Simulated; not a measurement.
# ZrO2: symmetry broken, then relaxed

The task, for ZrO2: disturb the structure and relax it again.

Program: an electronic-structure code. Level of theory: DFT r2SCAN, scalar-relativistic, plane waves, PAW. These are calculated values, not measurements.

1 further run of the same task is left out (set aside as unsound or not needed). Runs told in other sessions of the task aren't counted.

## 1. The structure to begin with

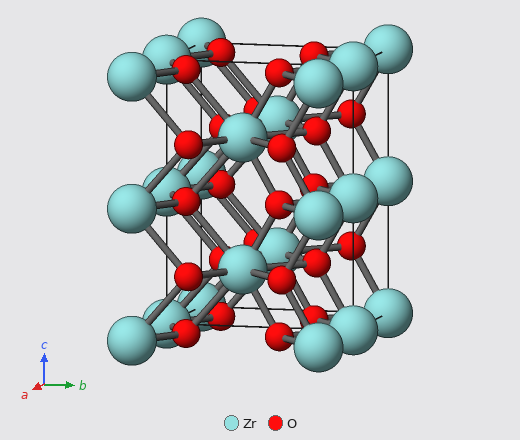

Start, viewed slightly off an axis; zirconium light teal, oxygen red. 2×1×1 cells are drawn. Atoms on the faces are drawn again on the opposite ones.

Coordinates:

```xyz
12
Lattice="-3.6015 0.0000 0.0000 0.0000 0.0000 -5.2281 0.0000 -7.2029 0.0000" Properties=species:S:1:pos:R:3 pbc="T T T"
Zr    0.0000   -3.6015   -5.2281
Zr    0.0000   -7.2029   -5.2281
Zr   -1.8007   -1.8007   -2.6141
Zr   -1.8007   -5.4022   -2.6141
O    -3.6015   -1.8007   -4.1994
O    -3.6015   -5.4022   -4.1994
O     0.0000   -1.8007   -1.5853
O     0.0000   -5.4022   -1.5853
O    -1.8007    0.0000   -3.6428
O    -1.8007   -3.6015   -3.6428
O    -1.8007   -3.6015   -1.0288
O    -1.8007   -7.2029   -1.0288
```

It is built from the cell relaxed beforehand with the same method (11.30 Å³/atom).

## 2. The reference: the undisturbed cell on the scan's mesh

Contents of input.yaml:

```yaml
crystal:
  lattice:
    - [-3.6014526582, 0.0, 0.0]
    - [0.0, 0.0, -5.2281147954]
    - [0.0, -7.2029053165, 0.0]
  atoms:
    - { symbol: Zr, position: [0.0, 1.0, 0.5] }
    - { symbol: Zr, position: [0.0, 1.0, 1.0] }
    - { symbol: Zr, position: [0.5, 0.5, 0.25] }
    - { symbol: Zr, position: [0.5, 0.5, 0.75] }
    - { symbol: O, position: [1.0, 0.8032249443, 0.25] }
    - { symbol: O, position: [1.0, 0.8032249443, 0.75] }
    - { symbol: O, position: [0.0, 0.3032249443, 0.25] }
    - { symbol: O, position: [0.0, 0.3032249443, 0.75] }
    - { symbol: O, position: [0.5, 0.6967750557, 0.0] }
    - { symbol: O, position: [0.5, 0.6967750557, 0.5] }
    - { symbol: O, position: [0.5, 0.1967750557, 0.5] }
    - { symbol: O, position: [0.5, 0.1967750557, 1.0] }
basis:
  ecutwfc: 500
kpoints:
  mp_grid: { grid: [6, 4, 4] }
hamiltonian:
  xc: r2scan
scf:
  occupations: { method: gaussian, width: 0.05 }
output:
  forces: true
  stress: true
  eigenvalues: true
  write_density: true
  write_potential: true
  elf: true
  volumetric_format: npy
```

On the command line:

```console
$ dft run input.yaml --threads 2 --pin off --max-ram 5120MiB --backend cpu --events-out ev --progress --plain --runs-dir out
```

The program printed (excerpt; [...] marks lines left out):

```text
Warning: RAYON_NUM_THREADS=2 ignored (pool sized by the plan → 2); use --threads N
[...]
Pseudopotentials: kind: paw
Pseudopotential: Zr, paw, valence charge 12, recommended cutoff 500 eV (meta_gga), Zr.paw
Pseudopotential: O, paw, valence charge 6, recommended cutoff 500 eV (meta_gga), O.paw
Functional definition: r2SCAN
[...]
Crystal: 12 atoms, lattice volume = 135.622 Å³
Basis set: ecut = 500 eV, 3465 PW (Γ), exchange–correlation on 108×160×216 points (64 copies of the dense FFT grid, shifted against one another)
Bands: 60, of which v1, the nominal top of the filled ones, is band 48 counted from 1 (47 counted from 0)
Symmetry: 16 space group operations
Space group: P42/nmc (ITA 137), of the structure as read, at distance tolerance 5.1e-5 Å
k-points: 36 of 96
[...]
SCF iter   1: F=—  HF=-21352.349543 eV  |F-HF|=—  |Δ(HF+E_count)|=         —  Δρ=1.51e-2  dr2=3.69e-1  dr2_τ=7.63e-1  ethr=1.77e-3  ⟨swp⟩=6.3  Hψ=7848  notcnv=0
[...]
SCF iter   7: F=-21352.591683 eV  HF=-21352.591683 eV  |F-HF|=6.54e-8  |Δ(HF+E_count)|=   1.58e-7  Δρ=8.23e-6  dr2=9.17e-8  dr2_τ=4.46e-9  ethr=1.04e-10  ⟨swp⟩=16.0  Hψ=15350  notcnv=0
[...]
SCF converged after 7 iterations
Free energy (F): -21352.591683 eV
[...]
E sigma→0 (E₀):  -21352.591683 eV
Fermi energy:    13.042167 eV
[...]
--- Forces (eV/Å), atoms counted from 1 ---
  atom   1  Zr     0.00000000     0.00000000    -0.00002864
  atom   2  Zr     0.00000000     0.00000000    -0.00002864
  atom   3  Zr     0.00000000     0.00000000     0.00002864
  atom   4  Zr     0.00000000     0.00000000     0.00002864
  atom   5  O      0.00000000    -0.00000000     0.00014528
  atom   6  O     -0.00000000    -0.00000000     0.00014528
  atom   7  O      0.00000000     0.00000000     0.00015761
  atom   8  O      0.00000000     0.00000000     0.00015761
[...]
--- Stress (GPa, compression-positive) ---
       -0.021893       0.000000      -0.000000
        0.000000      -0.021975       0.000000
       -0.000000       0.000000      -0.011937
  P = ⅓ Tr σ = -0.0186 GPa (-0.186 kbar)
--- Band table (eV; the first three rows and the last of 36) ---
[...]
```

Run time: 26 s. Hardware: 2 threads of Intel Xeon Platinum 8175M at 2.50GHz (Skylake/Cascade Lake), shared host; peak memory 0.84 GiB.

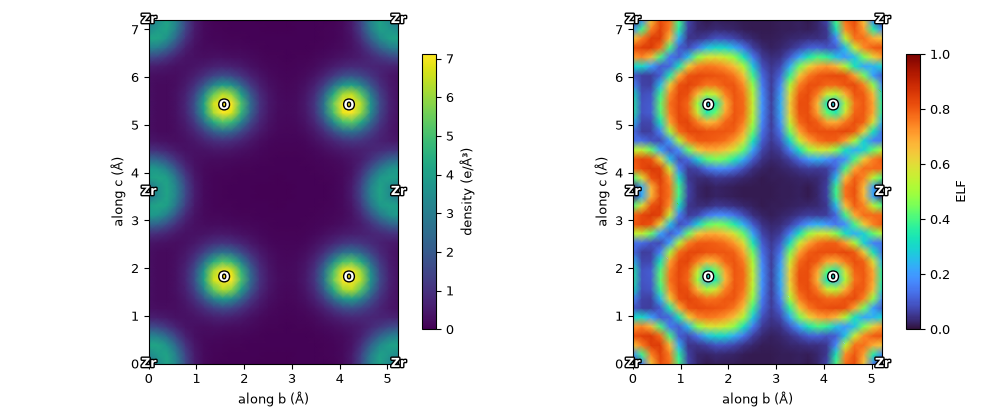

Density (left) and ELF (right) in a lattice plane of the grid's cell (edges 5.23 and 7.20 Å, at 0.000 of the third edge), which holds Zr and O. Only atoms in the plane are labelled. Both are smooth fields of the valence electrons: close to the nuclei they are not physical.

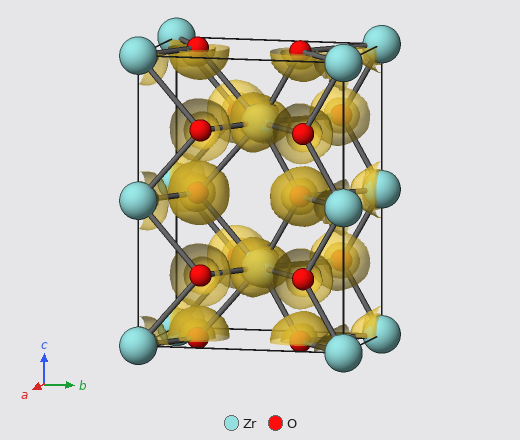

Surface of ELF = 0.78, drawn in one cell.

Maxima of ELF outside the ion cores: 0.84 in the shell around O, 0.6 Å from O.

The cell is repeated 2 times, 12 atoms in all. Reference values: F = -21352.5917 eV; pressure -0.02 GPa; largest force 0.000 eV/Å; gap on the mesh 4.60 eV.

## 3. The disturbance

All atoms moved at random, sigma 0.4 Å a component, cell strained at random, sigma 0.06. Displacements in the unstrained cell, with the mean shift removed:

```csv
atom,ux (Å),uy (Å),uz (Å)
Zr1,-0.017,0.117,0.169
Zr2,-0.525,-0.435,0.121
Zr3,0.104,0.100,-0.479
Zr4,-0.090,-0.074,-0.434
O5,-0.412,-0.482,-0.122
O6,0.194,-0.170,0.176
O7,0.094,0.111,-0.108
O8,0.730,0.263,1.003
O9,0.406,0.128,0.292
O10,-0.285,-0.749,-0.313
O11,-0.085,0.914,-0.214
O12,-0.116,0.276,-0.092
```

Strain (xx, yy, zz, yz, xz, xy; engineering shear): (0.1039, -0.0145, -0.0276, -0.0202, 0.0025, -0.0862).

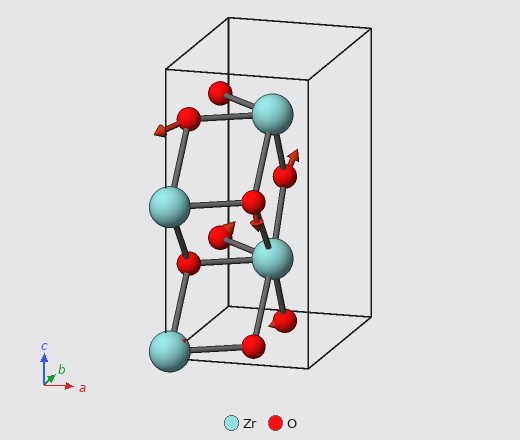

The displacements as arrows, enlarged. Each atom of the cell is drawn once.

## 4. Single point of the disturbed structure

Contents of input.yaml:

```yaml
crystal:
  lattice:
    - [-3.9755510981, 0.1552110575, -0.0044356649]
    - [-0.0064391143, 0.0526831301, -5.0838807287]
    - [0.3104221149, -7.0983273076, 0.0725828741]
  atoms:
    - { symbol: Zr, position: [0.0046402234, 0.9676981381, 0.4837426112] }
    - { symbol: Zr, position: [0.1456932192, 0.9768697069, 1.0603662757] }
    - { symbol: Zr, position: [0.4710164387, 0.5916175788, 0.2360873856] }
    - { symbol: Zr, position: [0.5249374206, 0.5829958325, 0.7602073905] }
    - { symbol: O, position: [1.1144707401, 0.8264712065, 0.3168665595] }
    - { symbol: O, position: [0.9460305762, 0.7696386382, 0.7735393535] }
    - { symbol: O, position: [-0.0262009931, 0.3238092956, 0.2346378144] }
    - { symbol: O, position: [-0.2028238977, 0.1113404403, 0.7135427438] }
    - { symbol: O, position: [0.3873985976, 0.640841647, -0.0177991552] }
    - { symbol: O, position: [0.5790913651, 0.7565976663, 0.6040074191] }
    - { symbol: O, position: [0.5235547512, 0.2377086563, 0.3730698327] }
    - { symbol: O, position: [0.5321915588, 0.2144111937, 0.9617317691] }
basis:
  ecutwfc: 500
kpoints:
  mp_grid: { grid: [6, 4, 4] }
hamiltonian:
  xc: r2scan
scf:
  occupations: { method: gaussian, width: 0.05 }
output:
  forces: true
  stress: true
  eigenvalues: true
  write_density: true
  write_potential: true
  elf: true
  volumetric_format: npy
```

On the command line:

```console
$ dft run input.yaml --threads 2 --pin off --max-ram 5120MiB --backend cpu --events-out ev --progress --plain --runs-dir out
```

The program printed (excerpt; [...] marks lines left out):

```text
Warning: RAYON_NUM_THREADS=2 ignored (pool sized by the plan → 2); use --threads N
[...]
[... 4 set-up lines as earlier in the session ...]
[...]
Crystal: 12 atoms, lattice volume = 143.206 Å³
Basis set: ecut = 500 eV, 3645 PW (Γ), exchange–correlation on 120×160×216 points (64 copies of the dense FFT grid, shifted against one another)
Bands: 60, of which v1, the nominal top of the filled ones, is band 48 counted from 1 (47 counted from 0)
Symmetry: 1 space group operations
Space group: P1 (ITA 1), of the structure as read, at distance tolerance 5.2e-5 Å
k-points: 52 of 96 (time reversal used)
[...]
SCF converged after 12 iterations
Free energy (F): -21317.695369 eV
[...]
E sigma→0 (E₀):  -21317.693042 eV
Entropy (-TS):   -0.004655 eV (-0.388 meV/atom)
Fermi energy:    12.617127 eV
[...]
--- Forces (eV/Å), atoms counted from 1 ---
  atom   1  Zr    10.16434619   -28.24566416   -21.74327414
  atom   2  Zr     1.74547543     7.73236882   -10.61645847
  atom   3  Zr    -4.28870488    -4.57492754    12.62508089
  atom   4  Zr     2.26435392   -12.83611334    26.01447479
  atom   5  O     -7.73909159    25.54794888    16.66092503
  atom   6  O     -8.95789856    -5.34092126     2.22715672
  atom   7  O     -2.26685590     1.23424333    -2.00036090
  atom   8  O     -0.34994419    -0.59365239    -7.04152186
[...]
--- Stress (GPa, compression-positive) ---
       29.745452     -19.580690     -14.018673
      -19.580692     117.489380       0.258679
      -14.018668       0.258681      44.851546
  P = ⅓ Tr σ = 64.0288 GPa (640.288 kbar)
--- Band table (eV; the first three rows and the last of 52) ---
[...]
```

It took 72 s on 2 threads of Intel Xeon Platinum 8175M at 2.50GHz (Skylake/Cascade Lake), shared host; peak memory 0.9 GiB.

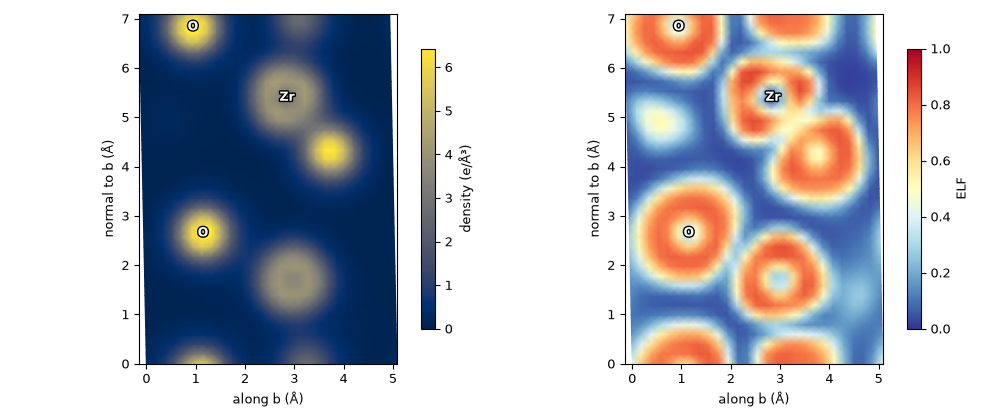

Density (left) and ELF (right) in a lattice plane of the grid's cell (edges 5.08 and 7.11 Å, at 0.524 of the third edge), which holds Zr and O. Only atoms in the plane are labelled; the density scale stops at 6.43 e/Å³. Both are smooth fields of the valence electrons: close to the nuclei they are not physical.

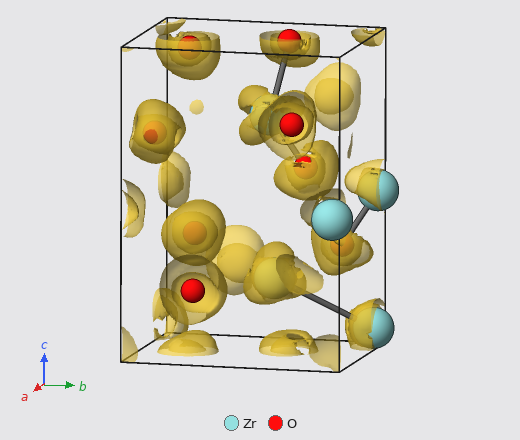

Surface of ELF = 0.79, drawn in one cell.

Outside the cores ELF peaks at 0.87 beside O, off the lines to its neighbours, 0.6 Å from O; 0.85 in the shell around O, 0.7 Å from O.

[end of part 1 of 2]
